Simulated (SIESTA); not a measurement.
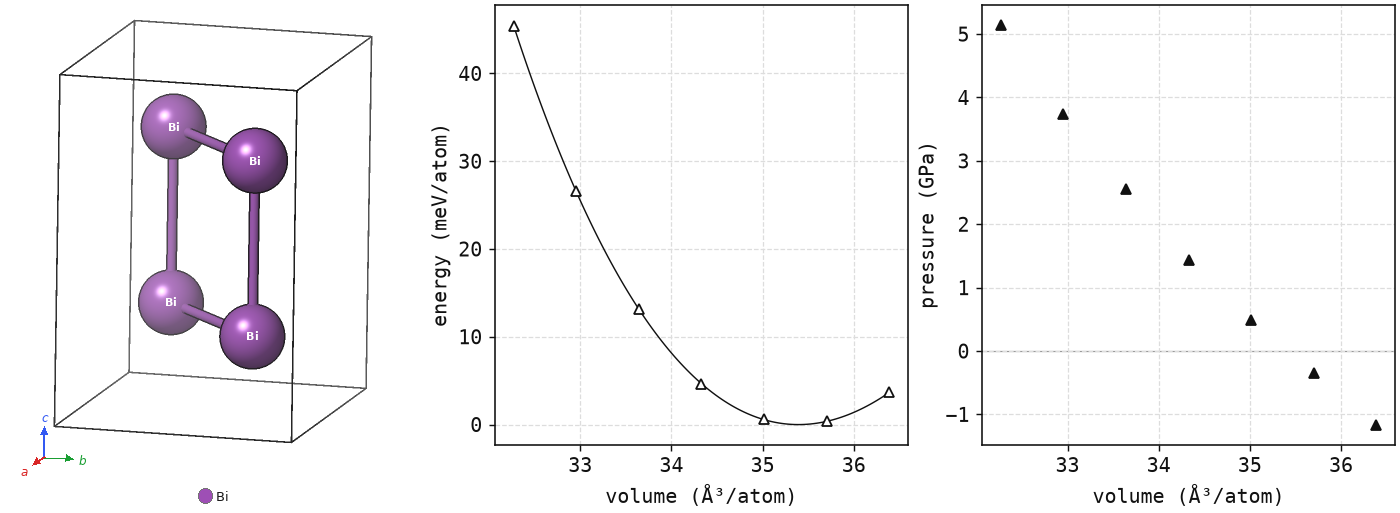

The picture above shows the energy and pressure against volume for Bi, space group P2_1/m (No. 11). The conventional cell is drawn beside the plot.

The given structure:
```cif
data_structure
_symmetry_space_group_name_H-M 'P 1'
_symmetry_Int_Tables_number 1
_cell_length_a 4.6584
_cell_length_b 4.5264
_cell_length_c 6.5211
_cell_angle_alpha 90.000
_cell_angle_beta 93.041
_cell_angle_gamma 90.000
_cell_volume 137.31
loop_
_atom_site_label
_atom_site_type_symbol
_atom_site_fract_x
_atom_site_fract_y
_atom_site_fract_z
_atom_site_occupancy
Bi1 Bi 0.25137 0.25000 0.74873 1
Bi2 Bi 0.74863 0.75000 0.25127 1
Bi3 Bi 0.24989 0.25000 0.24888 1
Bi4 Bi 0.75011 0.75000 0.75112 1
```

Method: DFT in numerical atomic orbitals with pseudopotentials, no spin polarisation; energies at scaled volumes of the given cell, shape and fractions fixed, counted from the fit's minimum, third-order Birch-Murnaghan fit (SIESTA 5.4.2). Level: PBE.

- k mesh: 6×6×4
- occupations: Fermi–Dirac
- smearing width: 0.05 eV
- potentials: PseudoDojo 0.4 standard, converted to PSML, two zetas on semicore shells
- program settings: basis DZP, mesh cutoff 500 Ry

How stiff is the solid, and where is its volume at rest?

A third-order Birch–Murnaghan fit gives V0 = 35.39 Å³/atom, B0 = 44.1 GPa and B′ = 4.9.

How does the pressure vary with volume?

It falls from 5.14 GPa at volume 32.27 Å³/atom to −1.16 GPa at 36.39 Å³/atom, and changes sign near 35.41 Å³/atom.

Note: mulliken charges mean little with such far-reaching orbitals; spin-orbit coupling left out, heavy elements; the atomic fractions, and in a volume scan the shape, are frozen while scaling, which makes layered, chain and framework solids too stiff.

The computed values:

| volume (Å³/atom) | energy (meV/atom) | pressure (GPa) |
| --- | --- | --- |
| 32.27 | 45.46 | 5.14 |
| 32.95 | 26.58 | 3.74 |
| 33.64 | 13.15 | 2.56 |
| 34.33 | 4.65 | 1.44 |
| 35.01 | 0.61 | 0.49 |
| 35.70 | 0.35 | −0.35 |
| 36.39 | 3.65 | −1.16 |

Cost: the PBE equation of state behind this (4 atoms in its input) took 6.5 min on one thread of Arm Neoverse V1. The host was shared with other jobs, which can slow a run.
